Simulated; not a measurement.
# Calculations on CuO

### Relaxation

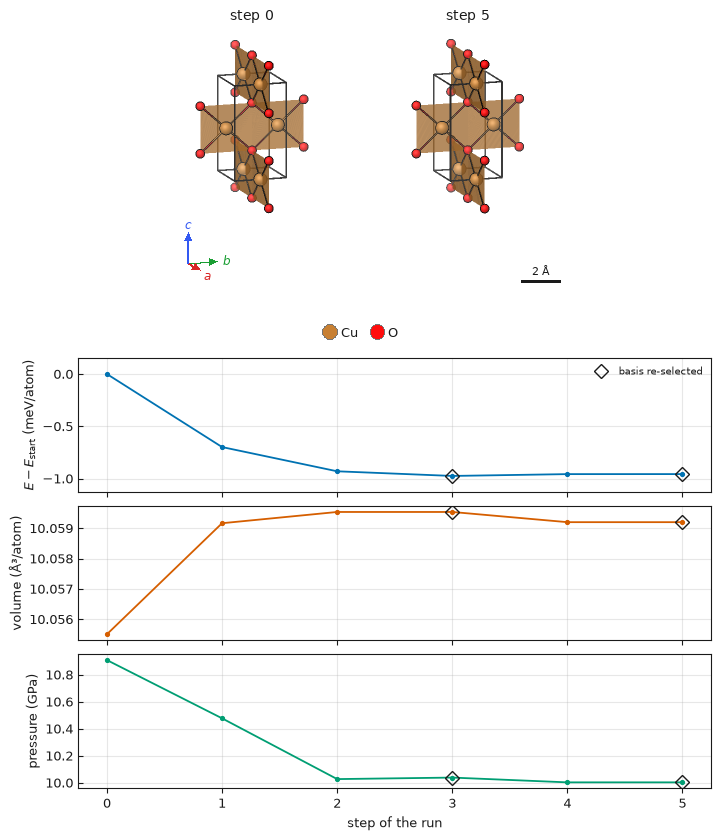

First and last geometry of a relaxation of crystalline CuO (set up in Cccm), with the history of the run. A polyhedral model of the cell of the calculation, seen slightly off an axis.

Case: relaxed at 10 GPa.

Theory: DFT PBEsol, scalar-relativistic, plane waves, PAW.

Input
```yaml
crystal:
  lattice:
    - [1.996064937, -1.9994202947, 0.0]
    - [1.996064937, 1.9994202947, 0.0]
    - [0.0, 0.0, 5.0391255544]
  atoms:
    - { symbol: Cu, position: [0.0, 0.5, 0.0] }
    - { symbol: Cu, position: [0.5, 0.0, 0.5] }
    - { symbol: O, position: [0.5, 0.5, 0.25] }
    - { symbol: O, position: [0.5, 0.5, 0.75] }
basis:
  ecutwfc: 420
kpoints:
  mp_grid: { grid: [14, 14, 8] }
hamiltonian:
  xc: pbesol
scf:
  occupations: { method: gaussian, width: 0.1 }
output:
  forces: true
  stress: true
  eigenvalues: true
relax:
  adjacent_minimum: "off"
  f_tol: 0.008
  max_steps: 50
  cell: { stress_tol: 0.08, p_target: 10.0 }
```

Run as
```bash
dft run input.yaml --threads 1 --pin off --max-ram 2560MiB --backend cpu --events-out ev --progress --plain --runs-dir out
```

Question: Did the run converge, and what did it change?

Answer: It converged. The energy falls by 1.0 meV per atom in 3 accepted moves (5 points after the start). With the target pressure of 10 GPa, the enthalpy E + pV changes by −0.7 meV per atom. All forces vanish by symmetry, so only the cell relaxes. Pressure: 10.91 GPa at the start and 10.00 GPa at the end. The SCF was repeated twice at an unchanged geometry on a basis and grid sized afresh for the cell, which shifted the energy by less than 0.05 meV per atom at most. No atom moves by more than 0.005 Å relative to the cell. The drawn cell changes at constant volume: a = b 2.825 → 2.812 Å (−0.5 %), c 5.039 → 5.088 Å (+1.0 %). The space group, which depends on the tolerance, stays P4_2/mmc (No. 131). Cost: 83 s on 1 thread of Intel(R) Xeon(R) Platinum 8488C (Sapphire Rapids) (shared host), peak memory 0.57 GiB.

### Relaxation

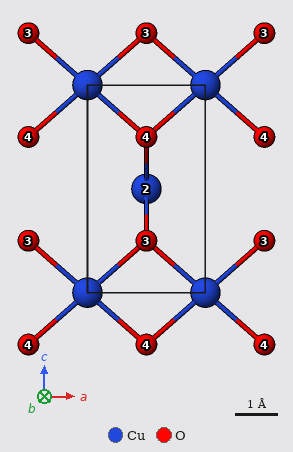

Starting structure of solid CuO (set up in Cccm). A ball-and-stick model of the cell of the calculation, seen along the b axis.

Case: relaxed at 2 GPa.

Theory: DFT PBEsol, scalar-relativistic, plane waves, PAW.

Input
```yaml
crystal:
  lattice:
    - [2.0294747509, -2.0372498118, 0.0]
    - [2.0294747509, 2.0372498118, 0.0]
    - [0.0, 0.0, 5.0597089288]
  atoms:
    - { symbol: Cu, position: [0.0, 0.5, 0.0] }
    - { symbol: Cu, position: [0.5, 0.0, 0.5] }
    - { symbol: O, position: [0.5, 0.5, 0.25] }
    - { symbol: O, position: [0.5, 0.5, 0.75] }
basis:
  ecutwfc: 420
kpoints:
  mp_grid: { grid: [14, 14, 8] }
hamiltonian:
  xc: pbesol
scf:
  occupations: { method: gaussian, width: 0.1 }
output:
  forces: true
  stress: true
  eigenvalues: true
relax:
  adjacent_minimum: "off"
  f_tol: 0.008
  max_steps: 50
  cell: { stress_tol: 0.08, p_target: 2.0 }
```

Command:
```bash
dft run input.yaml --threads 1 --pin off --max-ram 2560MiB --backend cpu --events-out ev --progress --plain --runs-dir out
```

Q: Predict the outcome.

A: The atoms keep their places relative to the cell (all moves are under 0.005 Å). The volume changes by +0.6 %, with a = b unchanged at 2.876 Å, c 5.060 → 5.090 Å (+0.6 %), γ 90.2° → 90.1°. Among the contacts that change: Cu1–O3 1.915 → 1.920 Å. The space group, which depends on the tolerance, stays Cccm (No. 66). Over 3 accepted moves (5 points after the start) the energy falls by 5.3 meV per cell of the calculation. With the target pressure of 2 GPa, the enthalpy E + pV changes by −1.9 meV per cell of the calculation. All forces vanish by symmetry, so only the cell relaxes. Pressure: 3.49 GPa at the start and 2.02 GPa at the end. At 2 points the geometry stayed and the basis and grid were re-selected for the new cell (energy shift of 1.2 meV per cell of the calculation at most each time).

Step by step:

| step | E − E(0), meV/atom | pressure, GPa | volume, Å³/atom | note |
| --- | --- | --- | --- | --- |
| 0 | 0.00 | 3.49 | 10.460 |  |
| 1 | -0.61 | 2.76 | 10.492 |  |
| 2 | -1.01 | 2.01 | 10.526 |  |
| 3 | -1.31 | 2.05 | 10.526 | same geometry, new basis |
| 4 | -1.32 | 2.02 | 10.528 |  |
| 5 | -1.33 | 2.02 | 10.528 | same geometry, new basis |

### A change

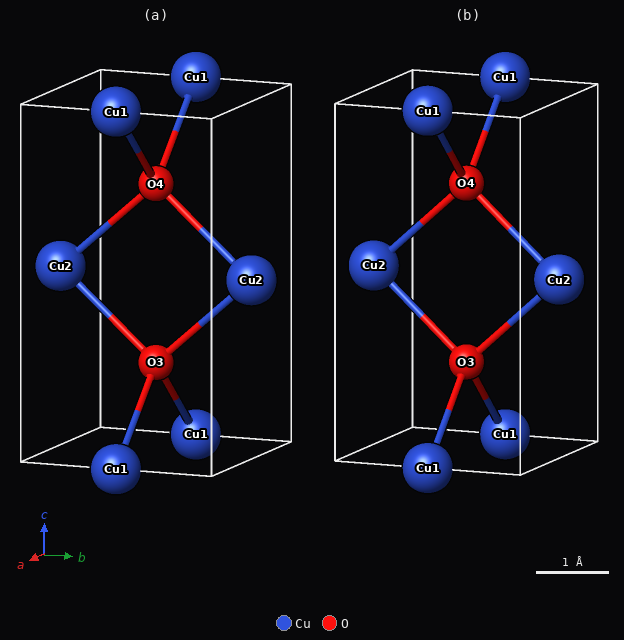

Left: a crystal of CuO (set up in Cccm). Right: the same structure after one change, at the same scale. The picture is a ball-and-stick view of the cell of the calculation, seen slightly off an axis.

Computed with DFT PBEsol, scalar-relativistic, plane waves, PAW. Set-up: plane-wave cutoff 420 eV; k-point mesh 14 × 14 × 8; occupations gaussian; smearing width 0.1 eV; no spin polarisation.

The crystal is put under a hydrostatic pressure of 10 GPa. Cell and atoms are relaxed at that pressure.

### How do the computed properties respond?

It costs 18.0 meV per atom. Pressure: 0.0 GPa before, 10.0 GPa after. The drawn cell changes as follows: a = b 2.894 → 2.812 Å (−2.8 %), c 5.092 → 5.088 Å (−0.1 %), γ 90.2° → 90.1°; the volume changes by −5.7 %. No atom moves by more than 0.005 Å relative to the cell. Some distances before and after: Cu–O 1.927 → 1.896 Å. The space group (tolerance 0.01 Å) goes from Cccm (No. 66) to P4_2/mmc (No. 131).

### Series

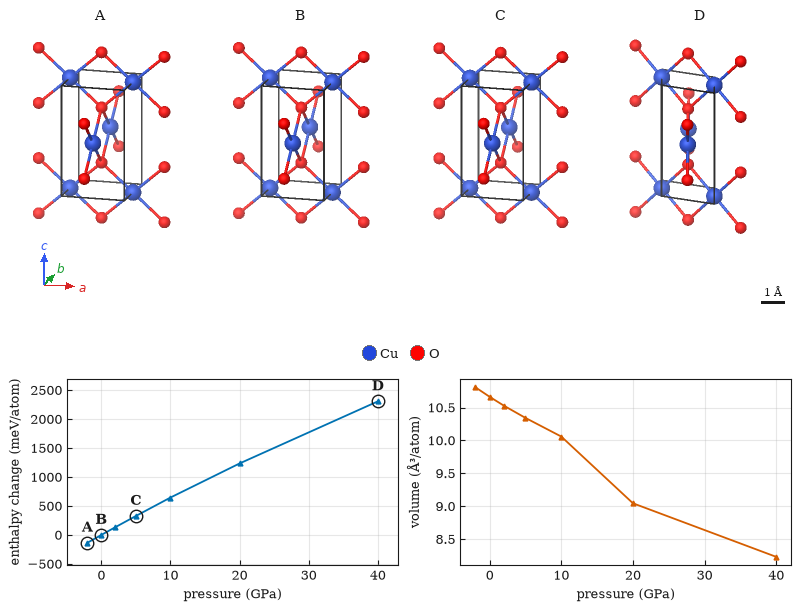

Members of a series of calculations on solid CuO (set up in Cccm), marked on the first curve. The picture is a ball-and-stick view of the cell of the calculation, seen slightly off an axis.

Theory: DFT PBEsol, scalar-relativistic, plane waves, PAW. (plane-wave cutoff 420 eV; occupations gaussian; smearing width 0.1 eV; no spin polarisation) The k-mesh is chosen for each cell (14×14×8, 16×16×8).

How does the crystal respond to pressure?

The structure is relaxed at several pressures. A (pressure −2.0 GPa): enthalpy change −134 meV/atom, volume 10.81 Å³ per atom. B (pressure 0.0 GPa): enthalpy change 0.0 meV/atom, volume 10.66 Å³ per atom. C (pressure 5.0 GPa): enthalpy change 328 meV/atom, volume 10.34 Å³ per atom. D (pressure 40.0 GPa): enthalpy change 2307 meV/atom, volume 8.23 Å³ per atom. The rest compares A with D. Cell: a = b 2.913 → 2.720 Å (−6.6 %), c 5.096 → 5.125 Å (+0.6 %), γ 90.1° → 119.7°. Volume −23.8 %. Among the bonded contacts that change: Cu–O 1.935 → 1.868 Å.
